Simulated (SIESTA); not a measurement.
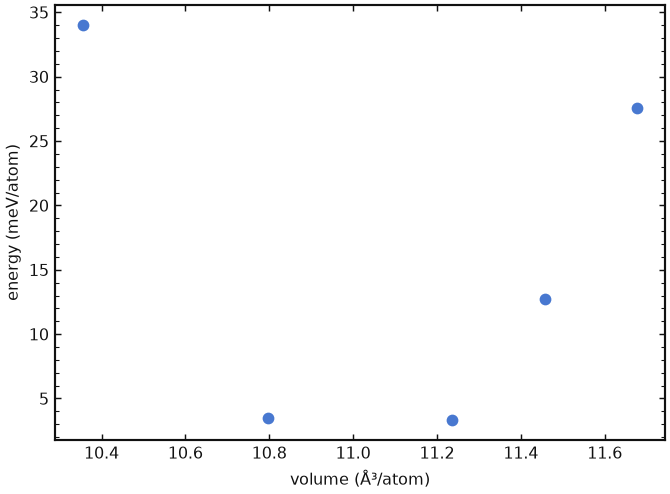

The picture above shows the energy against volume for CuWO₄, space group P-1 (No. 2).

Cell as given: a = 4.696 Å, b = 4.874 Å, c = 5.829 Å, α = 88.37°, β = 82.79°, γ = 87.56°; 12 atoms.

Computed with SIESTA 5.4.2: DFT in numerical atomic orbitals with pseudopotentials, no spin polarisation; energies at scaled volumes of the given cell, shape and fractions fixed, counted from the fit's minimum, third-order Birch-Murnaghan fit. Level: LDA.

k mesh 4×4×4; occupations Fermi–Dirac; smearing width 0.05 eV; potentials PseudoDojo 0.4 standard, converted to PSML, two zetas on semicore shells; program settings basis DZP, mesh cutoff 800 Ry.

The points at volume 10.58 Å³/atom and 11.02 Å³/atom are left out of the plot. What values does the calculation give there?

| volume (Å³/atom) | energy (meV/atom) |
| --- | --- |
| 10.58 | 14.52 |
| 11.02 | −0.01 |

Note: mulliken charges of long orbitals; short basis over semicore shells; the atomic fractions, and in a volume scan the shape, are frozen while scaling, which makes layered, chain and framework solids too stiff.

Run time: the LDA equation of state behind this (12 atoms in its input) took 21 min (wall time) on one thread of Arm Neoverse V2. The host was shared, so the time is rough.
